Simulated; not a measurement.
System: wurtzite AlP, space group P6_3mc, 4 atoms in the cell.

```
P Al
1.0
     3.86348    0.00000    0.00000
    -1.93174    3.34587    0.00000
     0.00000    0.00000    6.34144
P Al
2 2
Direct
  0.66667 0.33333 0.87493
  0.33333 0.66667 0.37493
  0.66667 0.33333 0.50007
  0.33333 0.66667 0.00007
```

Method: PBE, all-electron LAPW, no spin polarisation, no spin-orbit coupling, 8×8×4 k mesh.

What does the calculation give for the electronic structure?

There is a gap; over the k points computed it is 1.95 eV (indirect; the smallest direct gap on the k mesh is 2.41 eV). Within the window shown, the tallest peak of the filled states lies 1.5 eV under the valence-band top, at about 3.9 states per eV and cell.

LDA, GGA and most meta-GGA functionals understate gaps. The usual form of AlP is zincblende.

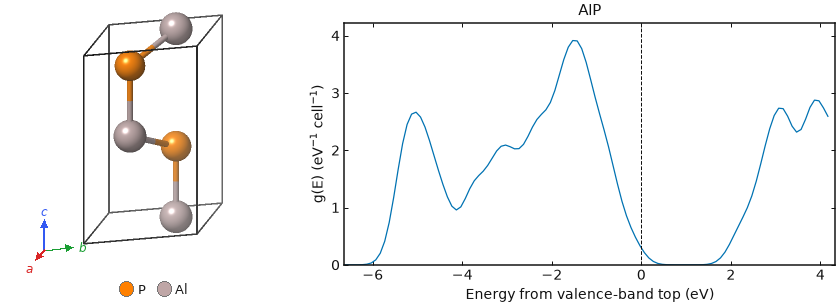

Density of states, beside the structure. Energies are counted from the top of the valence band. The DOS curve is built from the levels of the k mesh with Gaussians 0.55 eV wide, which also blur the band edges; ripples of that width can come from the mesh.

Timing: the PBE band structure behind this (4 atoms in its input) needed 18 s of wall time on 2 threads of Intel Xeon at 2.7 GHz. Launch command: `dft run input.yaml --threads 2 --pin off --max-ram 6144MiB --backend cpu --events-out ev --progress --plain --runs-dir out`. The host was shared with other jobs. The program was a development build.
